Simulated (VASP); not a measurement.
# Electronic-structure run, with input and output: AlAs (part 2 of 2)

The same run, continued: AlAs (F-43m, 2 atoms in the cell); Kohn-Sham DFT of a periodic cell, PBEsol, spin-orbit coupling, VASP PAW PBE potentials, recommended, no spin polarisation (VASP 6.6.1); cutoff 520 eV, 6×6×6 k-mesh, Gaussian smearing of 0.03 eV. The structure derives from an entry of the Crystallography Open Database.

Geometry of the input (Å; fractional positions):
```
0.0000  2.8409  2.8409
2.8409  0.0000  2.8409
2.8409  2.8409  0.0000
Al 0.0000  0.0000  0.0000
As 0.2500  0.2500  0.2500
```

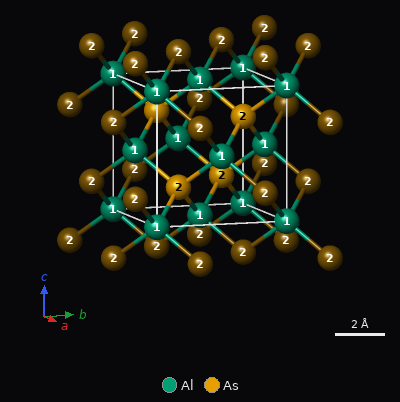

The input geometry (ball-and-stick view of the cell 4 times as large as that of the calculation, set on its symmetry axes, seen slightly off an axis; neighbours outside the cell are drawn fainter; atoms are numbered from 1 in the order of the input).

## Parts of OUTCAR, continued
```
   k-points           NKPTS =     22   k-points in BZ     NKDIM =     22   number of bands    NBANDS=     22
   number of dos      NEDOS =    301   number of ions     NIONS =      2
   total plane-waves  NPLWV =  27000
   dimension x,y,z NGX =    30 NGY =   30 NGZ =   30
   dimension x,y,z NGXF=    60 NGYF=   60 NGZF=   60
   ions per type =               1   1
   NGX,Y,Z   is equivalent  to a cutoff of  12.41, 12.41, 12.41 a.u.
   NGXF,Y,Z  is equivalent  to a cutoff of  24.83, 24.83, 24.83 a.u.
 SYSTEM =  AlAs
   PREC   = accura    normal or accurate (medium, high low for compatibility)
   ISTART =      0    job   : 0-new  1-cont  2-samecut
   ICHARG =      2    charge: 1-file 2-atom 10-const
   ISPIN  =      1    spin polarized calculation?
   LNONCOLLINEAR =      T non collinear calculations
   LSORBIT =      T    spin-orbit coupling
   LASPH  =      T    aspherical Exc in radial PAW
   ENCUT  =  520.0 eV  38.22 Ry    6.18 a.u.   7.47  7.47  7.47*2*pi/ulx,y,z
   NELM   =     80;   NELMIN=  2; NELMDL= -5     # of ELM steps
   EDIFF  = 0.1E-05   stopping-criterion for ELM
   LREAL  =      F    real-space projection
   EDIFFG = 0.1E-04   stopping-criterion for IOM
   NSW    =      0    number of steps for IOM
   IBRION =     -1    ionic relax: 0-MD 1-quasi-New 2-CG
   NFREE  =      0    steps in history (QN), initial steepest desc. (CG)
   ISIF   =      2    stress and relaxation
   ISYM   =      2    0-nonsym 1-usesym 2-fastsym
   POTIM  = 0.5000    time-step for ionic-motion
   TEBEG  =    0.0;   TEEND  =   0.0 temperature during run
   PSTRESS=    0.0 pullay stress
   NELECT =       8.0000    total number of electrons
   NUPDOWN=      -1.0000    fix difference up-down
   EMIN   =  10.00;   EMAX   =-10.00  energy-range for DOS
   EFERMI =   0.00;   METHOD = LEGACY
   ISMEAR =     0;   SIGMA  =   0.03  broadening in eV -4-tet -1-fermi 0-gaus
   EFERMI_NEDOS =   21; number of points for ismear=-14 and -15
   IALGO  =     38    algorithm
   IMIX   =      4    mixing-type and parameters
     AMIX     =   0.40;   BMIX     =  1.00
     AMIX_MAG =   1.60;   BMIX_MAG =  1.00
  volume/ion in A,a.u.               =      22.93       154.72
  Fermi-wavevector in a.u.,A,eV,Ry     =   0.914762  1.728649 11.385202  0.836789
  Thomas-Fermi vector in A             =   2.039426
   LORBIT       =     11    0 simple, 1 ext, 2 COOP (PROOUT), +10 PAW based schemes
   GGA     = PS    functional components
   LHFCALC =     F    Hartree Fock is set to
   AEXX    =    0.0000 exact exchange contribution
   IVDW    =     0    specifies the selected vdW correction
   LEPSILON=     F    determine dielectric tensor
   LRPA    =     F    only Hartree local field effects (RPA)
 Gauss-broadening in eV      SIGMA  =   0.03
  energy-cutoff  :      520.00
  volume of cell :       45.86
 maximum number of plane-waves:      2516
 NGX is ok and might be reduce to    30
   NGX = 15   NGY = 15   NGZ = 15

 number of electron       8.0000000 magnetization       0.0000000      0.0000000      0.0000000

 number of electron       7.9999999 magnetization       0.0000000     -0.0000000     -0.0000000

 number of electron       7.9999999 magnetization      -0.0000000      0.0000000      0.0000000

 Free energy of the ion-electron system (eV)
  ---------------------------------------------------
  ext. energy  EPLUGINS =         0.00000000
  ---------------------------------------------------
  free energy    TOTEN  =       -10.06519815 eV

  energy without entropy =      -10.06519815  energy(sigma->0) =      -10.06519815

 E-fermi :   4.0138     XC(G=0):  -9.1508     alpha+bet :-10.1632

 val. band max:        3.8104314451   @ k =   0.0000   0.0000   0.0000
 cond. band min:       5.0475594580   @ k =   0.5000   0.5000   0.0000
 fundamental gap:      1.2371280129
 Fermi energy:         4.0137522381

 k-point     1 :       0.0000    0.0000    0.0000
  band No.  band energies     occupation
      1      -8.1107      1.00000
      2      -8.1107      1.00000
      3       3.5160      1.00000
      4       3.5160      1.00000
      5       3.8104      1.00000
      6       3.8104      1.00000
      7       3.8104      1.00000
      8       3.8104      1.00000
      9       5.6061      0.00000
     10       5.6061      0.00000
     11       7.9328      0.00000
     12       7.9328      0.00000
     13       7.9644      0.00000
     14       7.9644      0.00000
     15       7.9644      0.00000
     16       7.9644      0.00000
     17      12.3603      0.00000
     18      12.3603      0.00000
     19      12.6788      0.00000
     20      12.6788      0.00000

 k-point     2 :       0.1667    0.0000    0.0000
  band No.  band energies     occupation
      1      -7.8453      1.00000
      2      -7.8453      1.00000
      3       1.5966      1.00000
      4       1.5966      1.00000
      5       3.3621      1.00000
      6       3.3621      1.00000
      7       3.5433      1.00000
      8       3.5435      1.00000
      9       6.4232      0.00000
     10       6.4232      0.00000
     11       8.3695      0.00000
     12       8.3695      0.00000
     13       8.3991      0.00000
     14       8.4035      0.00000
     15       8.8052      0.00000
     16       8.8052      0.00000
     17      11.8692      0.00000
     18      11.8720      0.00000
     19      11.8720      0.00000
     20      11.8820      0.00000

 k-point     3 :      -0.1667    0.0000    0.0000
  band No.  band energies     occupation
      1      -7.8453      1.00000
      2      -7.8453      1.00000
      3       1.5966      1.00000
      4       1.5966      1.00000
      5       3.3621      1.00000
      6       3.3621      1.00000
      7       3.5433      1.00000
      8       3.5435      1.00000
      9       6.4232      0.00000
     10       6.4232      0.00000
     11       8.3695      0.00000
     12       8.3695      0.00000
     13       8.3991      0.00000
     14       8.4035      0.00000
     15       8.8052      0.00000
     16       8.8052      0.00000
     17      11.8692      0.00000
     18      11.8720      0.00000
     19      11.8720      0.00000
     20      11.8820      0.00000

 k-point     4 :       0.3333    0.0000    0.0000
  band No.  band energies     occupation
      1      -7.1742      1.00000
      2      -7.1742      1.00000
      3      -0.7769      1.00000
      4      -0.7769      1.00000
      5       2.9671      1.00000
      6       2.9671      1.00000
      7       3.1405      1.00000
      8       3.1407      1.00000
      9       5.9771      0.00000
     10       5.9771      0.00000
     11       8.5048      0.00000
     12       8.5048      0.00000
     13       8.5260      0.00000
     14       8.5294      0.00000
     15      11.0433      0.00000
     16      11.0433      0.00000
     17      12.6623      0.00000
     18      12.6623      0.00000
     19      12.6811      0.00000
     20      12.6931      0.00000

 k-point     5 :      -0.3333    0.0000    0.0000
  band No.  band energies     occupation
      1      -7.1742      1.00000
      2      -7.1742      1.00000
      3      -0.7769      1.00000
      4      -0.7769      1.00000
      5       2.9671      1.00000
      6       2.9671      1.00000
      7       3.1405      1.00000
      8       3.1407      1.00000
      9       5.9771      0.00000
     10       5.9771      0.00000
     11       8.5048      0.00000
     12       8.5048      0.00000
     13       8.5260      0.00000
     14       8.5294      0.00000
     15      11.0433      0.00000
     16      11.0433      0.00000
     17      12.6623      0.00000
     18      12.6623      0.00000
     19      12.6811      0.00000
     20      12.6931      0.00000

 [... the levels of 16 k-points are left out ...]

 k-point    22 :      -0.3333    0.5000    0.1667
  band No.  band energies     occupation
      1      -6.1438      1.00000
      2      -6.1424      1.00000
      3      -1.4825      1.00000
      4      -1.4316      1.00000
      5       0.7197      1.00000
      6       0.8230      1.00000
      7       1.0304      1.00000
      8       1.0369      1.00000
      9       6.7846      0.00000
     10       6.7883      0.00000
     11       7.7214      0.00000
     12       7.7734      0.00000
     13      10.7192      0.00000
     14      10.7288      0.00000
     15      11.4038      0.00000
     16      11.4692      0.00000
     17      14.0972      0.00000
     18      14.2256      0.00000
     19      15.9128      0.00000
     20      15.9134      0.00000
 [bands above 20 left out]

------------------------ aborting loop because EDIFF is reached ----------------------------------------

  FORCE on cell =-STRESS in cart. coord.  units (eV):
  Direction    XX          YY          ZZ          XY          YZ          ZX
  --------------------------------------------------------------------------------------
  -------------------------------------------------------------------------------------
  Total        0.0103933      0.0103933      0.0103933     -0.0000000      0.0000000      0.0000000
  in kB        0.3631385      0.3631385      0.3631385     -0.0000000      0.0000000      0.0000000
  external PRESSURE =       0.3631385 kB  Pullay stress =       0.0000000 kB

 VOLUME and BASIS-vectors are now :
 -----------------------------------------------------------------------------
  energy-cutoff  :      520.00
  volume of cell :       45.86
      direct lattice vectors                 reciprocal lattice vectors
     0.000000000  2.840884473  2.840884473    -0.176001525  0.176001525  0.176001525
     2.840884473  0.000000000  2.840884473     0.176001525 -0.176001525  0.176001525
     2.840884473  2.840884473  0.000000000     0.176001525  0.176001525 -0.176001525

 POSITION                                       TOTAL-FORCE (eV/Angst)
 -----------------------------------------------------------------------------------
      0.00000      0.00000      0.00000        -0.000000      0.000000     -0.000000
      1.42044      1.42044      1.42044         0.000000     -0.000000      0.000000
 -----------------------------------------------------------------------------------
    total drift:                                0.000000      0.000000      0.000000

  FREE ENERGIE OF THE ION-ELECTRON SYSTEM (eV)
  ---------------------------------------------------
  free  energy   TOTEN  =       -10.0651981474 eV

  energy  without entropy=      -10.0651981474  energy(sigma->0) =      -10.06519815

 Spin-Orbit-Coupling matrix elements

 Ion:    1  E_soc:     -0.0001805
 l=   1
     0.0000000    -0.0000301    -0.0000301
    -0.0000301     0.0000000    -0.0000301
    -0.0000301    -0.0000301     0.0000000
 l=   2
     0.0000000     0.0000000     0.0000000     0.0000000     0.0000000
     0.0000000     0.0000000     0.0000000     0.0000000     0.0000000
     0.0000000     0.0000000     0.0000000     0.0000000     0.0000000
     0.0000000     0.0000000     0.0000000     0.0000000     0.0000000
     0.0000000     0.0000000     0.0000000     0.0000000     0.0000000
 l=   3
     0.0000000     0.0000000     0.0000000     0.0000000     0.0000000     0.0000000     0.0000000
     0.0000000     0.0000000     0.0000000     0.0000000     0.0000000     0.0000000     0.0000000
     0.0000000     0.0000000     0.0000000     0.0000000     0.0000000     0.0000000     0.0000000
     0.0000000     0.0000000     0.0000000     0.0000000     0.0000000     0.0000000     0.0000000
     0.0000000     0.0000000     0.0000000     0.0000000     0.0000000     0.0000000     0.0000000
     0.0000000     0.0000000     0.0000000     0.0000000     0.0000000     0.0000000     0.0000000
     0.0000000     0.0000000     0.0000000     0.0000000     0.0000000     0.0000000     0.0000000

 Ion:    2  E_soc:     -0.0228898
 l=   1
     0.0000000    -0.0038067    -0.0038067
    -0.0038067     0.0000000    -0.0038067
    -0.0038067    -0.0038067     0.0000000
 l=   2
     0.0000000    -0.0000040     0.0000000    -0.0000040    -0.0000042
    -0.0000040     0.0000000    -0.0000032    -0.0000040    -0.0000011
     0.0000000    -0.0000032     0.0000000    -0.0000032     0.0000000
    -0.0000040    -0.0000040    -0.0000032     0.0000000    -0.0000011
    -0.0000042    -0.0000011     0.0000000    -0.0000011     0.0000000
 l=   3
     0.0000000     0.0000000     0.0000000     0.0000000     0.0000000     0.0000000     0.0000000
     0.0000000     0.0000000     0.0000000     0.0000000     0.0000000     0.0000000     0.0000000
     0.0000000     0.0000000     0.0000000     0.0000000     0.0000000     0.0000000     0.0000000
     0.0000000     0.0000000     0.0000000     0.0000000     0.0000000     0.0000000     0.0000000
     0.0000000     0.0000000     0.0000000     0.0000000     0.0000000     0.0000000     0.0000000
     0.0000000     0.0000000     0.0000000     0.0000000     0.0000000     0.0000000     0.0000000
     0.0000000     0.0000000     0.0000000     0.0000000     0.0000000     0.0000000     0.0000000

 total charge

# of ion       s       p       d       tot
------------------------------------------
    1        0.401   0.364   0.000   0.766
    2        1.196   1.677   0.024   2.897
--------------------------------------------------
tot          1.597   2.041   0.024   3.662

 magnetization (x)

# of ion       s       p       d       tot
------------------------------------------
    1       -0.000  -0.000   0.000  -0.000
    2        0.000   0.000   0.000   0.000
--------------------------------------------------
tot         -0.000   0.000   0.000  -0.000

 magnetization (y)

# of ion       s       p       d       tot
------------------------------------------
    1       -0.000   0.000   0.000  -0.000
    2        0.000   0.000   0.000   0.000
--------------------------------------------------
tot         -0.000   0.000   0.000  -0.000

 magnetization (z)

# of ion       s       p       d       tot
------------------------------------------
    1       -0.000   0.000   0.000   0.000
    2        0.000   0.000   0.000   0.000
--------------------------------------------------
tot         -0.000   0.000   0.000   0.000
```

## CONTCAR
```
AlAs
   1.00000000000000
     0.0000000000000000    2.8408844733000000    2.8408844733000000
     2.8408844733000000    0.0000000000000000    2.8408844733000000
     2.8408844733000000    2.8408844733000000    0.0000000000000000
  Al              As
     1     1
Direct
     0.0000000000000000    0.0000000000000000    0.0000000000000000
     0.2500000000000000    0.2500000000000000    0.2500000000000000

  0.00000000E+00  0.00000000E+00  0.00000000E+00
  0.00000000E+00  0.00000000E+00  0.00000000E+00
```

## Results in brief

- outcome: converged
- space group (tolerance 0.01 Å): F-43m (216)
- electrons treated: 8
- free energy: −10.0652 eV
- Fermi energy of the self-consistent step: 4.014 eV
- gap on the k-point mesh: 1.24 eV
- gap on the band path: 1.24 eV
- pressure: 0.04 GPa
- largest force (length of the vector): under 0.001 eV/Å
- wall time: 5.8 min
- peak memory: 0.26 GiB

Hardware used: one MPI rank of AMD EPYC 7R43 (Zen 3). The host was shared with other jobs.
